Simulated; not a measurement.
Cs$_{2}$Ni$_{3}$Se$_{4}$. A set of calculations on one system.

Space group Fmmm; computed without spin polarisation. The cell comes from a database of computed structures, not from a measurement.

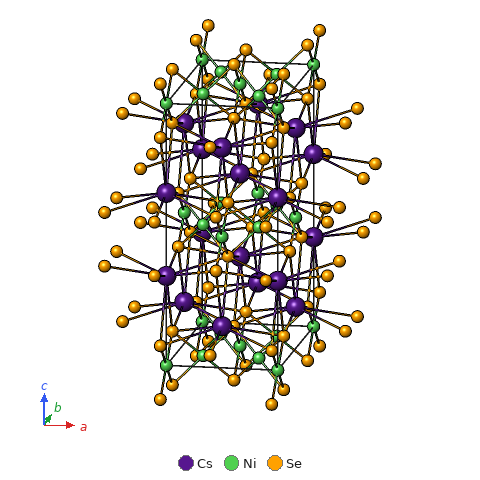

The conventional cell.

The calculation's input:

```
crystal:
  lattice:
    - [3.1035122872, 5.2942150984, 0.0]
    - [3.1035122872, -5.2942150984, 0.0]
    - [-3.1035122872, 0.0, -7.3659538395]
  atoms:
    - { symbol: Cs, position: [0.65882525, 0.65882525, 0.3176505] }
    - { symbol: Cs, position: [0.34117475, 0.34117475, 0.6823495] }
    - { symbol: Ni, position: [0.5, 0.0, 0.0] }
    - { symbol: Ni, position: [0.0, 0.0, 0.0] }
    - { symbol: Ni, position: [0.0, 0.5, 0.0] }
    - { symbol: Se, position: [0.73007422, 0.06491299, 0.79498721] }
    - { symbol: Se, position: [0.26992578, 0.93508701, 0.2050128] }
    - { symbol: Se, position: [0.935087, 0.26992578, 0.20501279] }
    - { symbol: Se, position: [0.06491299, 0.73007422, 0.79498722] }
basis:
  ecutwfc: 420
  fft_grid_basis: typed
kpoints:
  mp_grid: { grid: [6, 6, 6] }
hamiltonian:
  xc: pbe
  pseudopotentials: { kind: paw }
scf:
  occupations: { method: gaussian, width: 0.05 }
output:
  forces: true
  stress: true
  eigenvalues: true
  bader: true
  write_density: true
  volumetric_format: npy
  elf: true
```

Run with:

```sh
dft run input.yaml --threads 2 --pin off --max-ram 4096MiB --backend cpu --events-out ev --progress --plain --runs-dir out
```

The picture shows the conventional cell (a = 6.21 Å, b = 10.59 Å, c = 14.73 Å, α = 90.00°, β = 90.00°, γ = 90.00°).

Method: DFT PBE, scalar-relativistic, plane waves, PAW.

Core electrons are frozen (PAW), so the maps are meaningful between the atoms, not at the nuclei.

### 1. Bonding charge

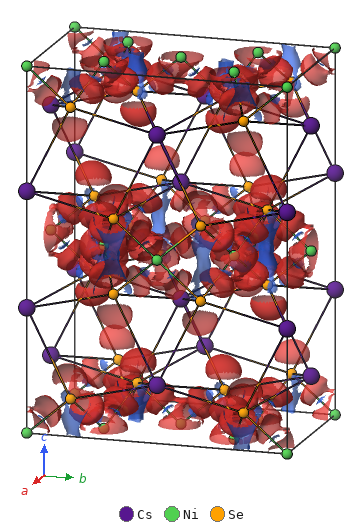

Deformation density (self-consistent density less superposed neutral spherical atoms): red surfaces at +0.02 and blue ones at −0.02 e/Å³, in the conventional cell seen slightly off an axis (the regions close to the nuclei are left out). Cores are masked to 1.0 Å (Cs), 0.8 Å (Ni) and 0.8 Å (Se).

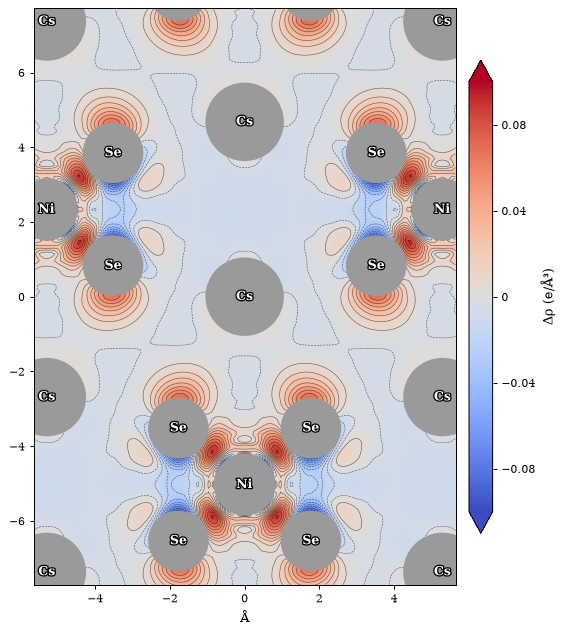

Second picture: a map on the (100) plane of the conventional cell, with grey discs over the atomic cores.

> Describe the bonding charge.

Ni–Se (2.33 Å): Δρ is +0.08 e/Å³ at the midpoint, where it peaks: charge gathers in the bond, as in covalent bonding.
- Se–Se (3.02 Å): Δρ is −0.02 e/Å³ at the midpoint.
- Ni–Ni (3.07 Å): Δρ is −0.006 e/Å³ at the midpoint (this contact isn't in the plane drawn).
- Over the whole cell, outside the masked cores, the largest gain, 0.09 e/Å³, lies 1.1 Å from a selenium nucleus and 1.3 Å from a nickel one, and the largest loss lies at the edge of the masked core of Se.
- In all about 0.19 e an atom is rearranged against the free atoms.
- Bader charges: Cs +0.76, Ni +0.26 and Se −0.58 e.

### 2. States by energy

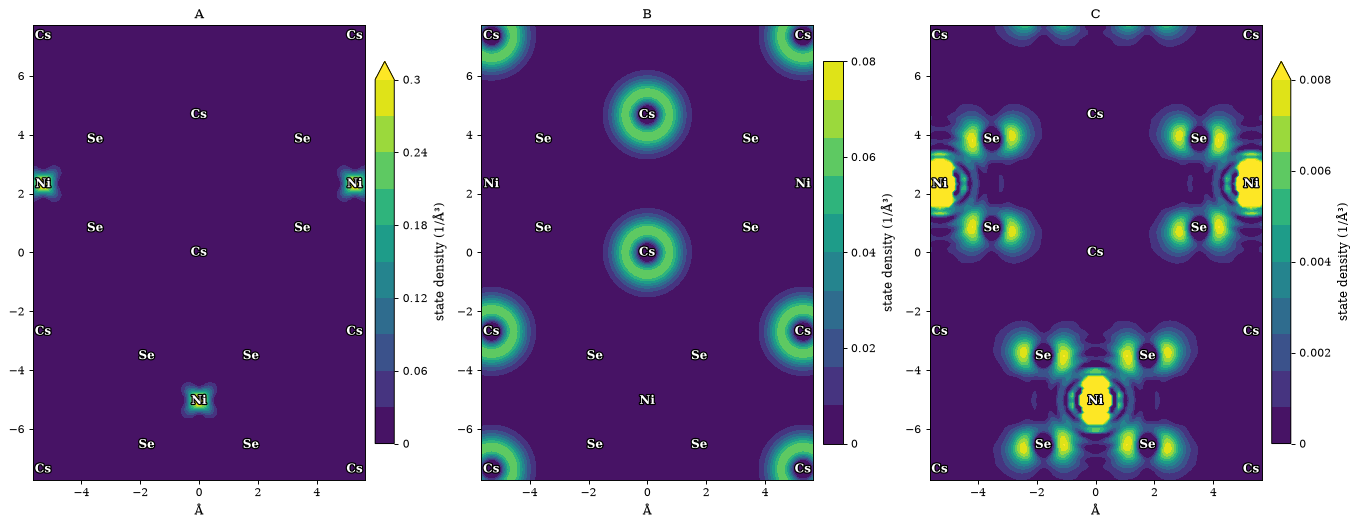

Cs$_{2}$Ni$_{3}$Se$_{4}$: densities of the states in three energy windows, on the (100) plane of the conventional cell.

> The windows, about the valence-band maximum, are −9.2 to −8.5 eV, −3.7 to −1.9 eV and −0.6 to 0.0 eV. Which panel shows which?

Panel A: −3.7 to −1.9 eV, the middle third of the upper valence band, mainly Se 4p (60 %) and Ni 3d (35 %).
Panel B: −9.2 to −8.5 eV, a separate group of bands, mainly Cs 5p (95 %).
Panel C: −0.6 to 0.0 eV, the top of the valence band, mainly Ni 3d (80 %) and Se 4p (20 %).
The characters are Löwdin shares on a minimal set of atomic orbitals.

### 3. Taking out a sublattice

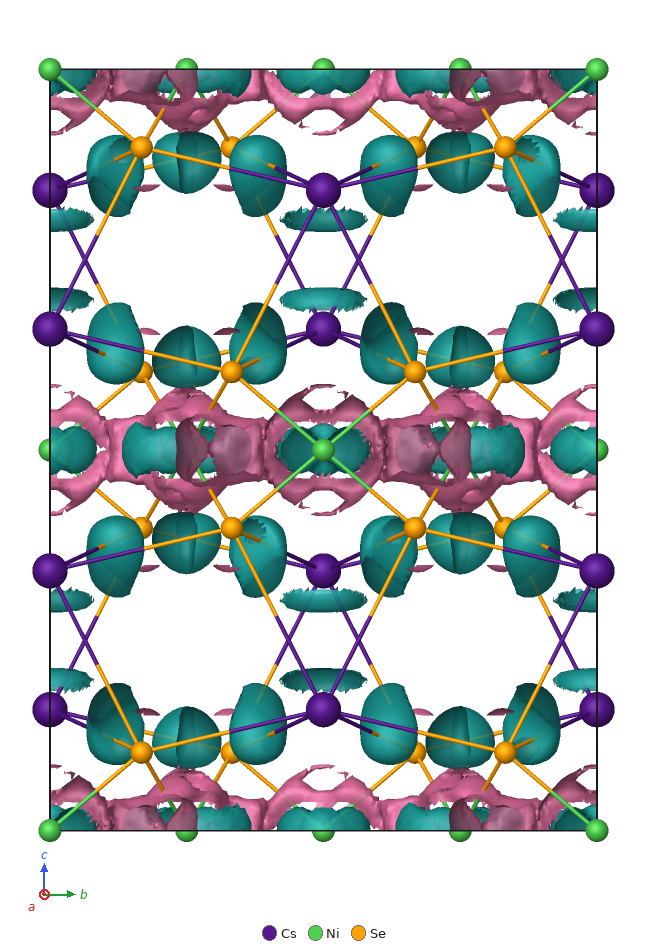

Density of the crystal less the densities of its Cs sublattice and of the rest (Ni and Se), each computed alone with the atoms in place (the rest with spin, the Cs sublattice without): teal surfaces at +0.01 and pink ones at −0.01 e/Å³, in the conventional cell seen along the a axis (the regions close to the nuclei are left out). Cores are masked to 1.0 Å (Cs), 0.8 Å (Ni) and 0.8 Å (Se).

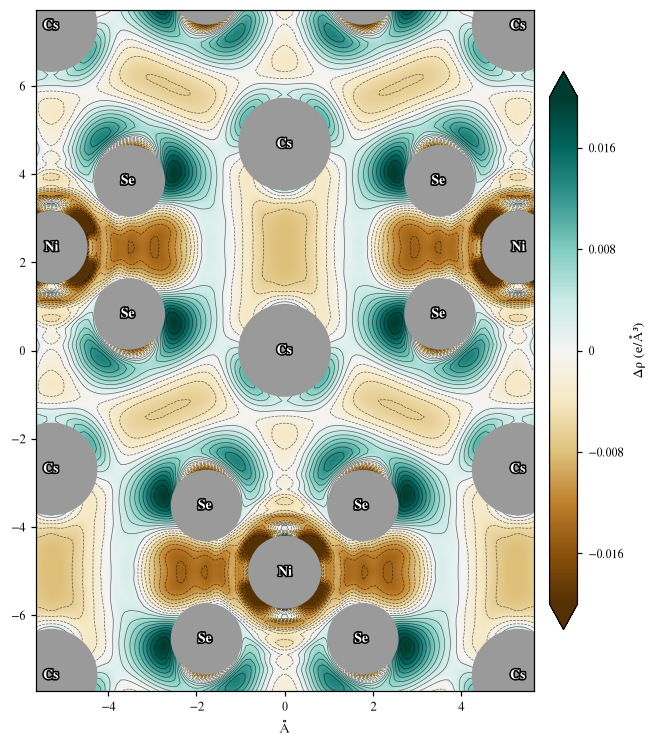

Also shown: a map on the (100) plane of the conventional cell, with grey discs over the atomic cores.

> What does the difference density show?

Over the whole cell, outside the masked cores, the largest gain lies at the edge of the masked core of Ni, and the largest loss lies at the edge of the masked core of Ni.
About 0.4 e is rearranged for each Cs atom.
By Bader's partition Cs carries +0.76 e, so it gives electrons to the rest.

> How much energy binds the Cs sublattice to the rest, with both frozen?

E(crystal) − E(Cs sublattice) − E(rest) is −2.7 eV for each Cs atom (negative: bound). The references are the frozen sublattices, not the elements, so this isn't a formation energy. A moment in a sublattice run without spin would make it less negative.

### 4. Change of volume

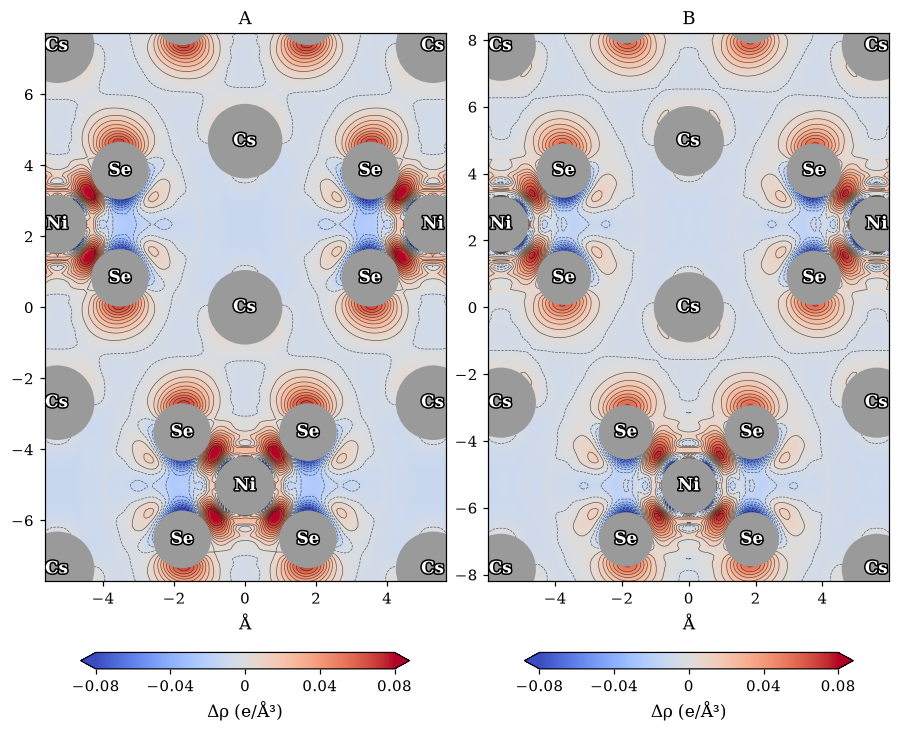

Cs$_{2}$Ni$_{3}$Se$_{4}$: deformation density on the (100) plane of the conventional cell at two volumes, with the same fractional coordinates and one colour scale. Grey discs cover the cores.

> Which panel is the larger cell, by how much, and what changes?

B is the larger cell: B has 120 % of the volume of A.
- From A to B, Ni–Se goes from 2.33 to 2.47 Å, and Δρ at its midpoint from +0.08 to +0.07 e/Å³.
- From A to B, Se–Se goes from 3.02 to 3.21 Å, and Δρ at its midpoint from −0.02 to −0.011 e/Å³.
- The pressure is 1.2 GPa in A and −5.3 GPa in B.
- Bader charges in A: Cs +0.76, Ni +0.26 and Se −0.58 e; in B: Cs +0.80, Ni +0.31 and Se −0.63 e.
- The rearranged charge is 0.19 e an atom in A and 0.20 e in B.
- The scaled cell isn't relaxed: forces reach 1.4 eV/Å.

### 5. Another level of theory

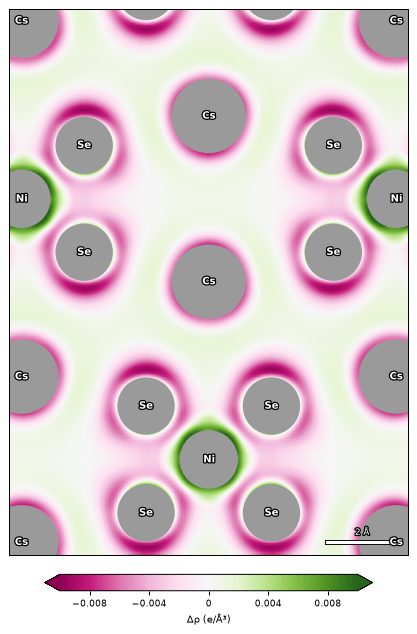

Cs$_{2}$Ni$_{3}$Se$_{4}$: difference of two self-consistent densities at the same geometry, ρ(LDA) − ρ(PBE), on the (100) plane of the conventional cell. Grey discs cover the cores, where the PAW densities can't be compared. Cores are masked to 1.0 Å (Cs), 0.8 Å (Ni) and 0.8 Å (Se).

Both runs: unnamed code, scalar-relativistic, plane waves and PAW, same cutoff, k-points and PAW files (made with PBE).

> How does the change of level move the electrons?

Against PBE, and outside the masked cores, the largest gain lies at the edge of the masked core of Ni, and the largest loss, 0.010 e/Å³, lies 1.0 Å from a selenium nucleus. Bader charges are Cs +0.76, Ni +0.26 and Se −0.58 e with PBE and Cs +0.74, Ni +0.20 and Se −0.52 e with LDA. At this volume the pressure is 1 GPa with PBE and −4 GPa with LDA. The gap on the mesh is 0.64 eV with PBE and 0.55 eV with LDA.

### 6. Putting it together

Charge passes from Cs (Pauling electronegativity 0.79, the largest loss an atom) to Se (2.55, the largest gain), the direction that the scale predicts; the Bader charges fall short of whole formal charges, as they usually do. LDA binds more tightly than PBE and wants a smaller cell, which shows in its lower pressure at this volume. The two pressures give a mean stiffness −ΔP/Δln V of about 35 GPa over this range, with the atoms held at their fractional positions.

Time and hardware: 6 timed runs behind this (inputs of 2 to 9 atoms) needed 18 s to 3.9 min of wall time each (median 2 min), on 2 threads of Arm Neoverse N1. The hosts were shared with other jobs. The program was a development build.
